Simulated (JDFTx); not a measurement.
**GaP: band-structure run**

- system: GaP (4 atoms in the cell)
- method: Kohn-Sham DFT of a periodic cell, BLYP, PseudoDojo-SR-PBE-0.5-standard, no spin polarisation (JDFTx 1.7.0 (patched build))

The structure derives from a Materials Project entry.

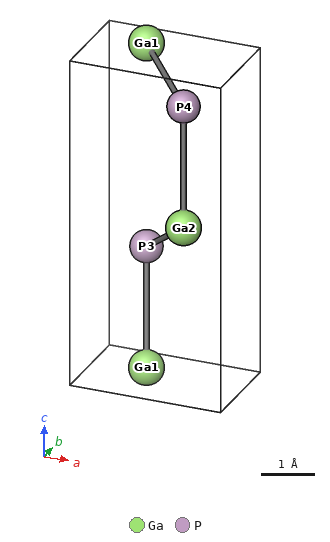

The input geometry (ball-and-stick view of the cell of the calculation, seen slightly off an axis; atoms are numbered from 1 in the order of the input).

### Input
```
lattice Hexagonal 7.2597965397 11.9675084254
coords-type Lattice
ion Ga     0.3333333333     0.6666666667     0.0000544900 1
ion Ga     0.6666666667     0.3333333333     0.5000544900 1
ion P      0.3333333333     0.6666666667     0.3739455100 1
ion P      0.6666666667     0.3333333333     0.8739455100 1

ion-species pseudo/Ga.upf
ion-species pseudo/P.upf
elec-cutoff 40 320
elec-ex-corr gga-x-b88 gga-c-lyp
elec-smearing Fermi 0.0018374661
elec-n-bands 25
electronic-minimize nIterations 30 energyDiffThreshold 1e-06
davidson-band-ratio 1.3
forces-output-coords Cartesian
include path.kpoints
symmetries none
fix-electron-density run.$VAR

dump-name bands.$VAR
dump End Ecomponents EigStats BandEigs Kpoints Forces
```

### File path.kpoints
```
kpoint +0.0000000000 +0.0000000000 +0.0000000000 0.020000000000
kpoint +0.0833333333 +0.0000000000 +0.0000000000 0.020000000000
kpoint +0.1666666667 +0.0000000000 +0.0000000000 0.020000000000
kpoint +0.2500000000 +0.0000000000 +0.0000000000 0.020000000000
kpoint +0.3333333333 +0.0000000000 +0.0000000000 0.020000000000
kpoint +0.4166666667 +0.0000000000 +0.0000000000 0.020000000000
kpoint +0.5000000000 +0.0000000000 +0.0000000000 0.020000000000
kpoint +0.4444444444 +0.1111111111 +0.0000000000 0.020000000000
kpoint +0.3888888889 +0.2222222222 +0.0000000000 0.020000000000
kpoint +0.3333333333 +0.3333333333 +0.0000000000 0.020000000000
kpoint +0.2916666667 +0.2916666667 +0.0000000000 0.020000000000
kpoint +0.2500000000 +0.2500000000 +0.0000000000 0.020000000000
kpoint +0.2083333333 +0.2083333333 +0.0000000000 0.020000000000
kpoint +0.1666666667 +0.1666666667 +0.0000000000 0.020000000000
kpoint +0.1250000000 +0.1250000000 +0.0000000000 0.020000000000
kpoint +0.0833333333 +0.0833333333 +0.0000000000 0.020000000000
kpoint +0.0416666667 +0.0416666667 +0.0000000000 0.020000000000
kpoint +0.0000000000 +0.0000000000 +0.0000000000 0.020000000000
kpoint +0.0000000000 +0.0000000000 +0.1666666667 0.020000000000
kpoint +0.0000000000 +0.0000000000 +0.3333333333 0.020000000000
kpoint +0.0000000000 +0.0000000000 +0.5000000000 0.020000000000
kpoint +0.0714285714 +0.0000000000 +0.5000000000 0.020000000000
kpoint +0.1428571429 +0.0000000000 +0.5000000000 0.020000000000
kpoint +0.2142857143 +0.0000000000 +0.5000000000 0.020000000000
kpoint +0.2857142857 +0.0000000000 +0.5000000000 0.020000000000
kpoint +0.3571428571 +0.0000000000 +0.5000000000 0.020000000000
kpoint +0.4285714286 +0.0000000000 +0.5000000000 0.020000000000
kpoint +0.5000000000 +0.0000000000 +0.5000000000 0.020000000000
kpoint +0.4583333333 +0.0833333333 +0.5000000000 0.020000000000
kpoint +0.4166666667 +0.1666666667 +0.5000000000 0.020000000000
kpoint +0.3750000000 +0.2500000000 +0.5000000000 0.020000000000
kpoint +0.3333333333 +0.3333333333 +0.5000000000 0.020000000000
kpoint +0.2962962963 +0.2962962963 +0.5000000000 0.020000000000
kpoint +0.2592592593 +0.2592592593 +0.5000000000 0.020000000000
kpoint +0.2222222222 +0.2222222222 +0.5000000000 0.020000000000
kpoint +0.1851851852 +0.1851851852 +0.5000000000 0.020000000000
kpoint +0.1481481481 +0.1481481481 +0.5000000000 0.020000000000
kpoint +0.1111111111 +0.1111111111 +0.5000000000 0.020000000000
kpoint +0.0740740741 +0.0740740741 +0.5000000000 0.020000000000
kpoint +0.0370370370 +0.0370370370 +0.5000000000 0.020000000000
kpoint +0.0000000000 +0.0000000000 +0.5000000000 0.020000000000
kpoint +0.5000000000 +0.0000000000 +0.5000000000 0.020000000000
kpoint +0.5000000000 +0.0000000000 +0.3333333333 0.020000000000
kpoint +0.5000000000 +0.0000000000 +0.1666666667 0.020000000000
kpoint +0.5000000000 +0.0000000000 +0.0000000000 0.020000000000
kpoint +0.3333333333 +0.3333333333 +0.0000000000 0.020000000000
kpoint +0.3333333333 +0.3333333333 +0.1250000000 0.020000000000
kpoint +0.3333333333 +0.3333333333 +0.2500000000 0.020000000000
kpoint +0.3333333333 +0.3333333333 +0.3750000000 0.020000000000
kpoint +0.3333333333 +0.3333333333 +0.5000000000 0.020000000000
```

Hardware: 1 thread of Arm Neoverse V2, 24 GiB of memory available, shared host.

Launch command:
```bash
jdftx -c 1 -i bands.in -o bands.out
```

### Output
```
*************** JDFTx 1.7.0 (patched build) ***************

Input parsed successfully to the following command list (including defaults):
[... the input with its defaults ...]

---------- Initializing the Grid ----------
R =
[       7.2598      -3.6299            0  ]
[            0      6.28717            0  ]
[            0            0      11.9675  ]
unit cell volume = 546.24
G =
[   0.865477   0.499683         -0  ]
[          0   0.999366          0  ]
[          0         -0    0.52502  ]
Minimum fftbox size, Smin = [  60  60  100  ]
Chosen fftbox size, S = [  60  60  100  ]

---------- Initializing tighter grid for wavefunction operations ----------
R =
[       7.2598      -3.6299            0  ]
[            0      6.28717            0  ]
[            0            0      11.9675  ]
unit cell volume = 546.24
G =
[   0.865477   0.499683         -0  ]
[          0   0.999366          0  ]
[          0         -0    0.52502  ]
Minimum fftbox size, Smin = [  44  44  72  ]
Chosen fftbox size, S = [  48  48  72  ]

---------- Exchange Correlation functional ----------
Initialized LibXC exchange functional 'Becke 88'
Initialized LibXC correlation functional 'Lee, Yang & Parr'

---------- Setting up pseudopotentials ----------
Width of ionic core gaussian charges (only for fluid interactions / plotting) set to 0

Reading pseudopotential file 'pseudo/Ga.upf':
  'Ga' pseudopotential, 'PBE' functional
  Generated using ONCVPSP code by D. R. Hamann
  13 valence electrons, 3 orbitals, 6 projectors, 1001 radial grid points, with lMax = 2
    3D    l: 2   occupation: 10.0   eigenvalue: -0.703915
    4S    l: 0   occupation:  2.0   eigenvalue: -0.328859
    4P    l: 1   occupation:  1.0   eigenvalue: -0.094784
  Core radius for overlap checks: 1.84 bohrs.

Reading pseudopotential file 'pseudo/P.upf':
  'P' pseudopotential, 'PBE' functional
  Generated using ONCVPSP code by D. R. Hamann
  5 valence electrons, 2 orbitals, 6 projectors, 1001 radial grid points, with lMax = 2
    3S    l: 0   occupation:  2.0   eigenvalue: -0.513364
    3P    l: 1   occupation:  3.0   eigenvalue: -0.202372
  Core radius for overlap checks: 1.66 bohrs.

Initialized 2 species with 4 total atoms.

Folded 50 k-points by 1x1x1 to 50 k-points.

---------- Setting up k-points, bands, fillings ----------
No reducable k-points.
Computing the number of bands and number of electrons
Calculating initial fillings.
nElectrons:  36.000000   nBands: 25   nStates: 50

----- Setting up reduced wavefunction bases (one per k-point) -----
average nbasis = 6600.520 , ideal nbasis = 6600.354

---------- Setting up ewald sum ----------
Optimum gaussian width for ewald sums = 2.588379 bohr.
Real space sum over 1089 unit cells with max indices [  5  5  4  ]
Reciprocal space sum over 2873 terms with max indices [  6  6  8  ]

---------- Allocating electronic variables ----------
Reading n from file 'run.n' ... done
Initializing wave functions:  linear combination of atomic orbitals

----------- Band structure minimization -------------
Minimization will be done independently for each quantum number.

---- Minimization of quantum number:     0  [ +0.0000000 +0.0000000 +0.0000000 ]  0.040000000 ----
BandDavidson: Iter:   0  Eband: +0.089638607253184
BandDavidson: Iter:   1  Eband: +0.076206634506424  dEband: -1.343197e-02
BandDavidson: Iter:   2  Eband: +0.073958290849585  dEband: -2.248344e-03
BandDavidson: Iter:   3  Eband: +0.073536779053065  dEband: -4.215118e-04
[... 771 lines of inner loops ...]
BandDavidson: Iter:  10  Eband: +0.071063162358048  dEband: -2.032587e-06
BandDavidson: Iter:  11  Eband: +0.071062190889313  dEband: -9.714687e-07
BandDavidson: Converged (dEband<1.000000e-06)
	FillingsUpdate:  mu: +0.324730687  nElectrons: 36.000000

Dumping 'bands.eigStats' ...
	eMin: -0.245010 at state 44 ( [ +0.500000 +0.000000 +0.000000 ] spin 0 )
	HOMO: +0.298831 at state 17 ( [ +0.000000 +0.000000 +0.000000 ] spin 0 )
	mu  : +0.324731
	LUMO: +0.349259 at state 0 ( [ +0.000000 +0.000000 +0.000000 ] spin 0 )
	eMax: +0.641915 at state 43 ( [ +0.500000 +0.000000 +0.166667 ] spin 0 )
	HOMO-LUMO gap: +0.050428
	Optical gap  : +0.050428 at state 0 ( [ +0.000000 +0.000000 +0.000000 ] spin 0 )
Done!
```

### Summary

- outcome: converged
- space group (tolerance 0.01 Å): P6₃mc (186)
- electrons treated: 36
- gap on the band path: 1.37 eV
- wall time: 1.9 min
- peak memory: 0.22 GiB
